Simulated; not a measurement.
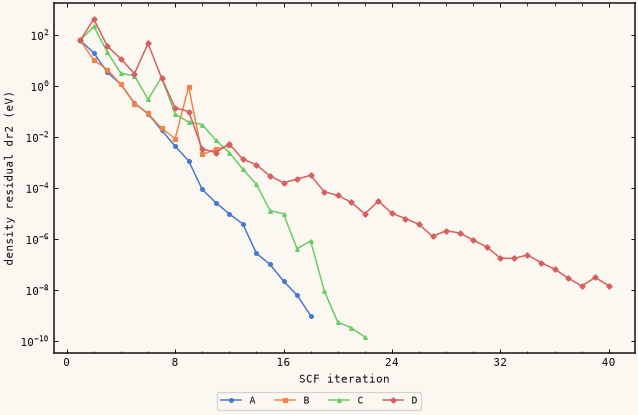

Several SCF runs on one cell, each with SCF settings of its own.
The run: V$_{2}$O$_{5}$ (P2_1/m, 14 atoms in the cell), by DFT, PBE, PAW, plane waves, scalar-relativistic; cutoff 420 eV, 3×5×3 k-mesh, Gaussian smearing of 0.03 eV, collinear spins.

A: Broyden, beta 0.4, magnetisation mixing 1.6
B: iteration limit 12
C: Anderson, beta 0.5, history 12, no preconditioner
D: Broyden, beta 0.7, history 3, no preconditioner

How did each run end?

Run A converged in 18 iterations. Run C converged in 22 iterations. Run D converged in 40 iterations. Run B stopped unconverged after 12 (an uneven descent, unfinished).

Which is quickest by iteration count?

Run A (Broyden, beta 0.4, magnetisation mixing 1.6), with 18 against 22 for the next.

The converged runs agree in energy within 1 meV per atom.

Time and hardware: 4 timed runs behind this (inputs of 14 atoms; 1 unconverged or failed) lasted 12 to 41 s of wall time each, on 2 threads of Arm Neoverse V2. The hosts were shared, so the times are rough. The program was a development build.
